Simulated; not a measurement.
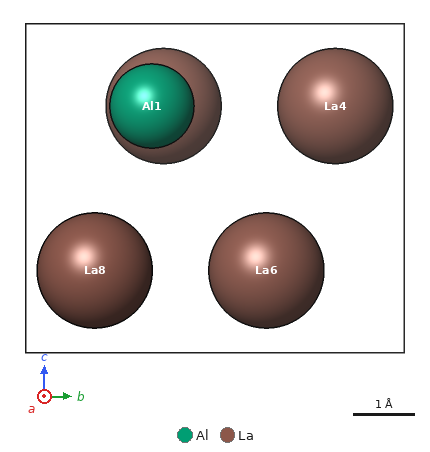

Solid La$_{3}$Al (set up in P6_3/mmc), before the relaxation. A spheres-only model of the cell of the calculation, seen along the a axis.

Level of theory: DFT PBE, scalar-relativistic, plane waves, PAW.

The input:
```yaml
crystal:
  lattice:
    - [7.27482994, 0.0, 0.0]
    - [-3.63741497, 6.30018753, 0.0]
    - [0.0, 0.0, 5.47585413]
  atoms:
    - { symbol: Al, position: [0.6666666667, 0.3333333333, 0.75] }
    - { symbol: Al, position: [0.3333333333, 0.6666666667, 0.25] }
    - { symbol: La, position: [0.182093875, 0.36418775, 0.75] }
    - { symbol: La, position: [0.63581225, 0.817906125, 0.75] }
    - { symbol: La, position: [0.182093875, 0.817906125, 0.75] }
    - { symbol: La, position: [0.817906125, 0.63581225, 0.25] }
    - { symbol: La, position: [0.36418775, 0.182093875, 0.25] }
    - { symbol: La, position: [0.817906125, 0.182093875, 0.25] }
basis:
  ecutwfc: 420
kpoints:
  mp_grid: { grid: [6, 6, 6] }
hamiltonian:
  xc: pbe
scf:
  occupations: { method: gaussian, width: 0.05 }
output:
  forces: true
  stress: true
  eigenvalues: true
relax:
  adjacent_minimum: "off"
  f_tol: 0.005
  max_steps: 80
  cell: { stress_tol: 0.05 }
```

Command:
```bash
dft run input.yaml --threads 8 --pin off --max-ram 14336MiB --backend cpu --events-out ev --progress --plain --runs-dir out
```

Predict the outcome.

The largest moves relative to the cell, 0.010 Å, are those of La3, La4, La5, La6, La7 and La8. La3 goes along [−1 −2 0]. Al stays in place. The volume changes by −1.5 %, with a = b 7.275 → 7.222 Å (−0.7 %), c 5.476 → 5.472 Å (−0.1 %). Among the contacts that change: Al1–La3 3.643 → 3.616 Å, La3–La7 3.572 → 3.554 Å, La3–La4 3.301 → 3.293 Å, Al1–La6 3.336 → 3.332 Å. The space group stays P6_3/mmc (No. 194). Over 2 accepted moves (3 points after the start) the energy falls by 1.1 meV per atom. Largest force component: 0.044 eV/Å at the start, 0.00052 eV/Å at the end. Pressure: −0.54 GPa at the start and 0.01 GPa at the end. The SCF was repeated once at an unchanged geometry on a basis and grid sized afresh for the cell, which shifted the energy by less than 0.05 meV per atom at most.

The PBE cell relaxation behind this (8 atoms in its input) took 13 s of wall time on 8 threads of Arm Neoverse V2, with a peak memory of 1.2 GiB. The host was shared, and the program was a development build.
